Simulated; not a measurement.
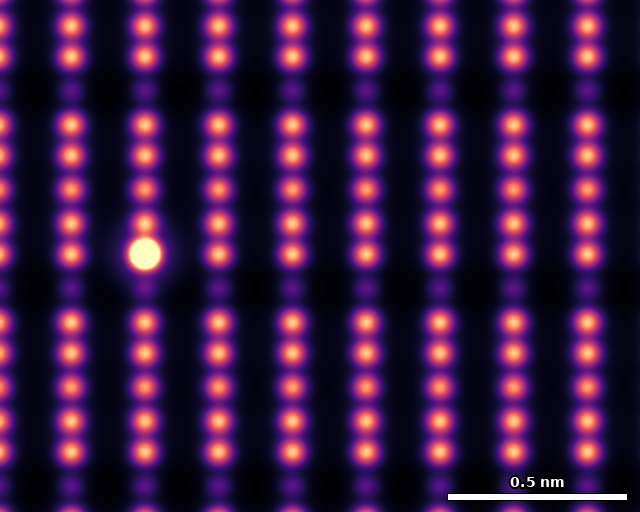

HAADF-like image of TiO (C2/m, No. 12) along [100]. Simulation: incoherent imaging, intensity Z^1.7 per atom, probe width 0.50 Å, thin sample. The probe carries 15 % of its weight in a tail 2.5 times as wide. The display is stretched by a gamma of 0.65; percentages refer to the linear signal.

The sample is 1 repeat (9.3 Å) thick. One point defect was put into the perfect crystal, without relaxing the atoms around it. Brightness is counted from the darkest point of the image. Host structure: coordinates from a relaxation with DFT PBE, scalar-relativistic, plane waves, PAW.

Where is the defect (in Å from the left and the top edge), and what does its contrast suggest?

At about 4 Å from the left and 7 Å from the top. The column is brighter, which points to a heavier atom. The column holds 2 atoms (Ti + O) through the sample, and one Ti atom is replaced by Hf, so its peak rises to about 650 % of that of its equals.

Cost: the PBE cell relaxation behind this (10 atoms in its input) took 4 min of wall time on 4 threads of Arm Neoverse V1, with a peak memory of 1.2 GiB. The host was shared, and the program was a development build.
